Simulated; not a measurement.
## SiC: single-point calculation (part 1 of 2)

- system: SiC (slab, 26 atoms in the cell)
- method: DFT r2SCAN, scalar-relativistic, plane waves, PAW, no spin polarisation

The structure derives from an entry of the Crystallography Open Database. It belongs to a series of runs on one base structure; here: (2 1 1) slab cut from the bulk. Figures and captions count atoms from 1; the log counts them from 0 in places.

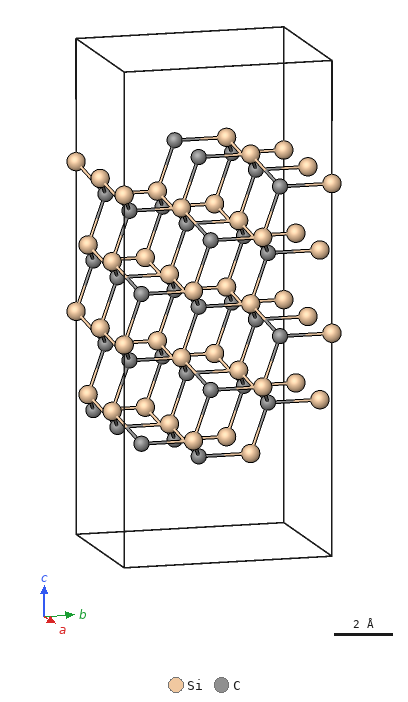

The input geometry (ball-and-stick view of the 2 × 1 repeat of the cell, with the vacuum cut short, seen slightly off an axis).

The input:
```yaml
crystal:
  lattice:
    - [3.0803621761, 0.0, 0.0]
    - [0.0, 7.5453155543, 0.0]
    - [0.0, 0.0, 25.6706875893]
  atoms:
    - { symbol: Si, position: [0.5, 0.6666666667, 0.2921620223] }
    - { symbol: C, position: [0.5, 0.4166666667, 0.2921620223] }
    - { symbol: Si, position: [0.0, 0.3333333333, 0.3268016853] }
    - { symbol: C, position: [0.0, 0.0833333333, 0.3268016853] }
    - { symbol: Si, position: [0.5, 0.0, 0.3614413482] }
    - { symbol: C, position: [0.5, 0.75, 0.3614413482] }
    - { symbol: Si, position: [0.0, 0.6666666667, 0.3960810112] }
    - { symbol: C, position: [0.0, 0.4166666667, 0.3960810112] }
    - { symbol: Si, position: [0.5, 0.3333333333, 0.4307206741] }
    - { symbol: C, position: [0.5, 0.0833333333, 0.4307206741] }
    - { symbol: Si, position: [0.0, 0.0, 0.4653603371] }
    - { symbol: C, position: [0.0, 0.75, 0.4653603371] }
    - { symbol: Si, position: [0.5, 0.6666666667, 0.5] }
    - { symbol: C, position: [0.5, 0.4166666667, 0.5] }
    - { symbol: Si, position: [0.0, 0.3333333333, 0.5346396629] }
    - { symbol: C, position: [0.0, 0.0833333333, 0.5346396629] }
    - { symbol: Si, position: [0.5, 0.0, 0.5692793259] }
    - { symbol: C, position: [0.5, 0.75, 0.5692793259] }
    - { symbol: Si, position: [0.0, 0.6666666667, 0.6039189888] }
    - { symbol: C, position: [0.0, 0.4166666667, 0.6039189888] }
    - { symbol: Si, position: [0.5, 0.3333333333, 0.6385586518] }
    - { symbol: C, position: [0.5, 0.0833333333, 0.6385586518] }
    - { symbol: Si, position: [0.0, 0.0, 0.6731983147] }
    - { symbol: C, position: [0.0, 0.75, 0.6731983147] }
    - { symbol: Si, position: [0.5, 0.6666666667, 0.7078379777] }
    - { symbol: C, position: [0.5, 0.4166666667, 0.7078379777] }
basis:
  ecutwfc: 500
kpoints:
  mp_grid: { grid: [9, 4, 1] }
hamiltonian:
  xc: r2scan
scf:
  occupations: { method: gaussian, width: 0.05 }
output:
  forces: true
  stress: true
  eigenvalues: true
  write_density: true
  write_potential: true
  elf: true
  volumetric_format: npy
efield:
  axis: 3
  dipole_correction: true
  ramp_width: 0.04
```

Launched with:
```bash
dft run input.yaml --threads 4 --pin off --max-ram 10240MiB --backend cpu --events-out ev --progress --plain --runs-dir out
```

Log:
```
Engine: dft, aarch64-unknown-linux-gnu
Pseudopotentials: kind: paw
Pseudopotential: Si, paw, valence charge 4, recommended cutoff 500 eV (meta_gga), Si.paw
Pseudopotential: C, paw, valence charge 4, recommended cutoff 500 eV (meta_gga), C.paw
Functional definition: r2SCAN
  parameter k0 = 0.174
  parameter k1 = 0.065
  parameter a1 = 4.9479
  exchange = r2scan_x(k0 = k0, k1 = k1, a1 = a1)
  correlation = r2scan_c
Crystal: 26 atoms, lattice volume = 596.646 Å³
Basis set: ecut = 500 eV, 15193 PW (Γ), exchange–correlation on 96×240×768 points (64 copies of the dense FFT grid, shifted against one another)
Bands: 78, of which v1, the nominal top of the filled ones, is band 52 counted from 1 (51 counted from 0)
Symmetry: 2 space group operations
Space group: Pm (ITA 6), of the structure as read, at distance tolerance 8.4e-5 Å
k-points: 15 of 36 (time reversal used)
Non-local potential: Si, projectors of the file, l = 0: 2, l = 1: 2, l = 2: 2
Non-local potential: C, projectors of the file, l = 0: 2, l = 1: 2, l = 2: 1
PAW form: soft (Blöchl's): semilocal exchange-correlation on the pseudo side does not see the compensation charge
PAW frozen core: Si, regenerated for the run's functional (the file was generated under x = pbe(κ = 0.804, μ = 0.2195149727645171), c = pbe(β = 0.06672455060314922))
PAW frozen core: C, regenerated for the run's functional (the file was generated under x = pbe(κ = 0.804, μ = 0.2195149727645171), c = pbe(β = 0.06672455060314922))
PAW one-centre angular grid: Si, 302 points (default); XC on 160 Gauss nodes
PAW one-centre angular grid: C, 302 points (default); XC on 239 of its mesh's 2573 points in the sphere
Initial density: superposition of atomic densities (neutral atoms: chi_scale 0, normalization atom), corrected by the library's trained network
Initial wavefunctions: pseudopotential atomic-orbital guess
Functional: x = r2scan, c = r2scan; τ floored in thin density (d = 2e-4 eV/Å³)
SCF iter   1: F=—  HF=-11572.484441 eV  |F-HF|=—  |Δ(HF+E_count)|=         —  Δρ=8.02e-3  dr2=7.31e-1  dr2_τ=2.17e0  ethr=1.77e-3  p=0.152 e·Å  D=4.61e-2 V/Å  ΔV_dip=-1.18 eV  dr2_dipole=4.93e-2  V_vac-E_F(+/−)=5.00/6.19 eV  ⟨swp⟩=8.9  Hψ=7117  notcnv=0  defer=207
efield: sawtooth ramp at fractional position 0.9800 (placed from the atoms, in the widest stretch of the axis that holds none; the zero of the levels goes with the place), width 0.0400; the density the first Hamiltonian is built on has a dipole p = 0.152 e·Å; the dipole correction subtracts the counter field D = 4.61e-2 V/Å, which shifts the + side's vacuum level by -1.18 eV against the − side's; the planar-averaged density in the ramp window peaks in size at 3.4e-5 e/Å³
preconditioner: auto → LDOS  [metal: Δε(μ)=0.026 eV  Ē_g=11.643 eV  σ=0.050 eV  W_gap=0.29  n_scr=64 (ndim 8)  ℏωp=15.5 eV  f_vac=0.463  D(μ)=12.23/eV (n_scr^D=58)  β→1.0]
SCF iter   2: F=—  HF=-11572.959719 eV  |F-HF|=—  |Δ(HF+E_count)|=   4.75e-1  Δρ=5.26e-3  dr2=1.14e0  dr2_τ=2.24e-2  ethr=7.03e-4  p=0.135 e·Å  D=4.10e-2 V/Å  ΔV_dip=-1.05 eV  dr2_dipole=6.24e-1  V_vac-E_F(+/−)=5.04/6.09 eV  ⟨swp⟩=2.6  Hψ=2157  notcnv=0  defer=298
SCF iter   3: F=—  HF=-11572.946818 eV  |F-HF|=—  |Δ(HF+E_count)|=   1.29e-2  Δρ=1.75e-3  dr2=4.12e-2  dr2_τ=1.53e-3  ethr=7.03e-4  p=0.132 e·Å  D=3.99e-2 V/Å  ΔV_dip=-1.02 eV  dr2_dipole=9.95e-4  V_vac-E_F(+/−)=5.07/6.09 eV  ⟨swp⟩=2.0  Hψ=914  notcnv=0  defer=298
SCF iter   4: F=—  HF=-11572.947322 eV  |F-HF|=—  |Δ(HF+E_count)|=   5.04e-4  Δρ=7.34e-4  dr2=8.90e-3  dr2_τ=5.47e-4  ethr=3.96e-5  p=0.130 e·Å  D=3.94e-2 V/Å  ΔV_dip=-1.01 eV  dr2_dipole=1.90e-5  V_vac-E_F(+/−)=5.09/6.10 eV  ⟨swp⟩=2.1  Hψ=1667  notcnv=0  defer=298
SCF iter   5: F=—  HF=-11572.947205 eV  |F-HF|=—  |Δ(HF+E_count)|=   1.18e-4  Δρ=4.57e-4  dr2=3.64e-3  dr2_τ=3.93e-5  ethr=8.56e-6  p=0.130 e·Å  D=3.95e-2 V/Å  ΔV_dip=-1.01 eV  dr2_dipole=2.44e-4  V_vac-E_F(+/−)=5.09/6.11 eV  ⟨swp⟩=2.3  Hψ=1398  notcnv=0  defer=298
SCF iter   6: F=—  HF=-11572.947124 eV  |F-HF|=—  |Δ(HF+E_count)|=   8.00e-5  Δρ=2.16e-4  dr2=1.18e-3  dr2_τ=7.38e-6  ethr=3.50e-6  p=0.129 e·Å  D=3.92e-2 V/Å  ΔV_dip=-1.01 eV  dr2_dipole=1.58e-4  V_vac-E_F(+/−)=5.10/6.11 eV  ⟨swp⟩=2.5  Hψ=1262  notcnv=0  defer=298
SCF iter   7: F=—  HF=-11572.947057 eV  |F-HF|=—  |Δ(HF+E_count)|=   6.71e-5  Δρ=1.61e-4  dr2=9.07e-4  dr2_τ=2.27e-6  ethr=1.14e-6  p=0.129 e·Å  D=3.91e-2 V/Å  ΔV_dip=-1.00 eV  dr2_dipole=3.10e-4  V_vac-E_F(+/−)=5.10/6.11 eV  ⟨swp⟩=2.4  Hψ=1492  notcnv=0  defer=298
SCF iter   8: F=—  HF=-11572.947036 eV  |F-HF|=—  |Δ(HF+E_count)|=   2.16e-5  Δρ=1.12e-4  dr2=3.47e-4  dr2_τ=3.06e-6  ethr=8.72e-7  p=0.129 e·Å  D=3.92e-2 V/Å  ΔV_dip=-1.01 eV  dr2_dipole=1.02e-4  V_vac-E_F(+/−)=5.10/6.11 eV  ⟨swp⟩=1.6  Hψ=1202  notcnv=0  defer=298
SCF iter   9: F=—  HF=-11572.947006 eV  |F-HF|=—  |Δ(HF+E_count)|=   2.94e-5  Δρ=5.25e-5  dr2=5.56e-5  dr2_τ=3.23e-7  ethr=3.34e-7  p=0.129 e·Å  D=3.92e-2 V/Å  ΔV_dip=-1.01 eV  dr2_dipole=1.46e-5  V_vac-E_F(+/−)=5.10/6.11 eV  ⟨swp⟩=2.1  Hψ=1385  notcnv=0  defer=298
SCF iter  10: F=—  HF=-11572.947130 eV  |F-HF|=—  |Δ(HF+E_count)|=   1.23e-4  Δρ=2.03e-5  dr2=4.39e-6  dr2_τ=7.86e-8  ethr=5.35e-8  p=0.129 e·Å  D=3.92e-2 V/Å  ΔV_dip=-1.01 eV  dr2_dipole=6.70e-7  V_vac-E_F(+/−)=5.10/6.11 eV  ⟨swp⟩=2.2  Hψ=1754  notcnv=0  defer=298
SCF iter  11: F=—  HF=-11572.947130 eV  |F-HF|=—  |Δ(HF+E_count)|=   7.68e-7  Δρ=9.99e-6  dr2=1.18e-6  dr2_τ=5.27e-8  ethr=4.22e-9  p=0.130 e·Å  D=3.93e-2 V/Å  ΔV_dip=-1.01 eV  dr2_dipole=3.30e-8  V_vac-E_F(+/−)=5.10/6.11 eV  ⟨swp⟩=2.0  Hψ=1550  notcnv=0  defer=298
SCF iter  12: F=—  HF=-11572.947130 eV  |F-HF|=—  |Δ(HF+E_count)|=   5.85e-8  Δρ=4.61e-6  dr2=2.68e-7  dr2_τ=4.00e-9  ethr=1.13e-9  p=0.130 e·Å  D=3.93e-2 V/Å  ΔV_dip=-1.01 eV  dr2_dipole=4.93e-8  V_vac-E_F(+/−)=5.10/6.11 eV  ⟨swp⟩=2.0  Hψ=1593  notcnv=0  defer=298
SCF iter  13: F=-11572.947130 eV  HF=-11572.947131 eV  |F-HF|=2.34e-8  |Δ(HF+E_count)|=   5.44e-8  Δρ=2.39e-6  dr2=7.02e-8  dr2_τ=1.27e-9  ethr=9.62e-11  p=0.130 e·Å  D=3.93e-2 V/Å  ΔV_dip=-1.01 eV  dr2_dipole=8.54e-9  V_vac-E_F(+/−)=5.10/6.11 eV  ⟨swp⟩=35.2  Hψ=14802  notcnv=0
SCF 1 converged in 13 iterations: F = -11572.947130 eV  dr2 = 7.02e-8
  greatest PAW one-centre occupation: 0.684 electrons in one spin orbital (limit 2), on the C atom at site 25 (counted from 0), in its partial waves of l = 0
```

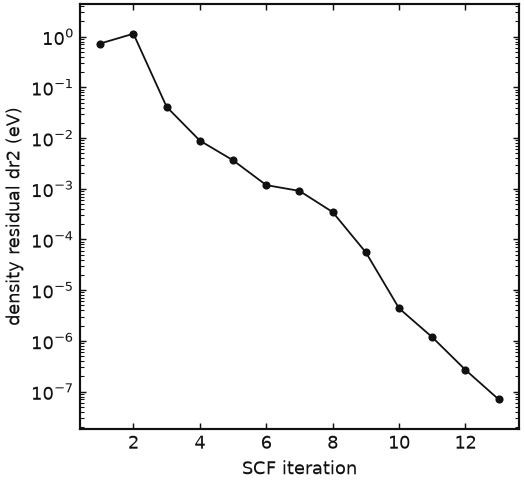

Convergence of the self-consistent field: density residual dr2 against the SCF iteration. The residual falls almost steadily, with no more than small rises.

```
WARN: The output density's exchange-correlation potential varies sharply where the density is thin. Do not read a vacuum level from v_tot or v_xc, or from such a field of the output density. On a cell that repeats whose density bears no net charge and no dipole along the vacuum's axis use v_es (v_loc + v_h of the components); under efield.dipole_correction with no amplitude use v_es + v_field, which holds any external_charges[].barrier, or the levels of the report's work_function block, which leave it out; under a non-zero efield.amplitude the vacuum is tilted and has no level; on a cell that repeats and bears such a dipole with no correction it is tilted too, and efield.dipole_correction with no amplitude gives each side of its ramp a level where efield: is served; in a cell that repeats whose density bears a net charge (total_charge, or a fill off its count) it is curved and has none; of a slab under crystal.periodic whose density bears no net charge use v_es, which has a level on each side, short of where the two are joined; of another it falls or rises all the way out and has none; of a slab beside external_charges read slab_vacuum_level instead, which it has where they leave it neutral. The grid or the basis barely resolves most such structure, and the values can differ between equally converged runs; as a rule a tighter scf.convergence.dr2_threshold does not remove it. Where the density itself ripples (under the LDA too) a higher basis.ecutwfc lessens it. The files hold the spikes' plane waves up to the density's cutoff. Files: v_tot_of_output_density and the like, and their columns of v_z.tsv (output.write_potential); v_xc_of_output_density and the like, and their columns of v_comp_z.tsv (output.write_potential_components). Measured: with its Gaussian average of σ = 0.25 Å subtracted twice, the exchange-correlation potential is over 0.1 eV at 988 of the grid points where the equally averaged density (valence and model cores) is under 1e-3 e/Å³, and 0.864 eV at the most among them, at an averaged density of 4.9e-9 e/Å³. The input density's (outcome.potential() and, of a run that writes arrays, v_tot and v_xc) is over 0.1 eV, so measured, at 1239 points of its own thin density, 0.460 eV at the most. See output.write_potential in the manual, Limitations
SCF converged after 13 iterations
Free energy (F): -11572.947130 eV
Harris-Foulkes:  -11572.947131 eV  (|F-HF|=2.34e-8)
Internal energy: -11572.932592 eV  (E = F + TS)
E sigma→0 (E₀):  -11572.939861 eV
Entropy (-TS):   -0.014539 eV (-0.559 meV/atom)
Fermi energy:    1.605279 eV
Dipole field:    D = 0.039384 V/Å  (p = 0.129861 e·Å, saw-weighted, corrected)
Work function:   Φ+ = 5.0960 eV   Φ− = 6.1071 eV
Levels:          The Fermi level and band energies are counted from a zero that moves with the ramp; work functions are not
```

The r2SCAN single point behind this (26 atoms in its input) took 89 s of wall time on 4 threads of Arm Neoverse V1, with a peak memory of 2.5 GiB. The host was shared with other jobs. The program was a development build.
